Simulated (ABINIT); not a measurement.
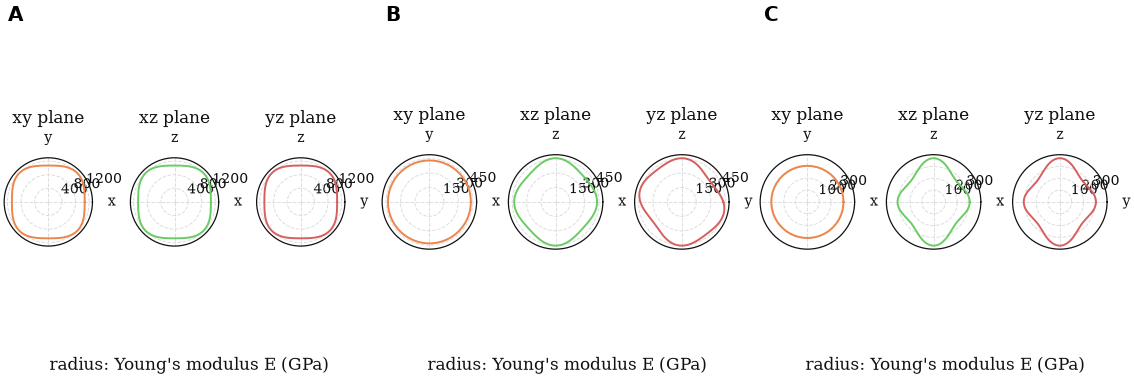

Each panel shows the Young's modulus as a function of direction in the xy, xz and yz planes for one of these solids: Al₂O₃, R-3c (No. 167), 8.3 Å³/atom; C, Fd-3m (No. 227), 5.5 Å³/atom; GaN, P6_3mc (No. 186), 11.0 Å³/atom.

Computed with ABINIT 10.8.3: plane-wave DFT, no spin polarisation; elastic constants in Voigt order on the axes of the given cell. Level: LDA.

**Which panel belongs to which solid?**

A is C (E along x, y, z: 1070, 1070, 1070 GPa); B is Al₂O₃ (E along x, y, z: 430, 430, 454 GPa); C is GaN (E along x, y, z: 305, 305, 370 GPa).

Run times: 3 timed runs behind this (LDA elastic-constant; inputs of 2 to 10 atoms) needed 4.8 to 98 min of wall time each, on 1 to 4 threads or MPI ranks of various Intel Xeon processors. The hosts were shared with other jobs.
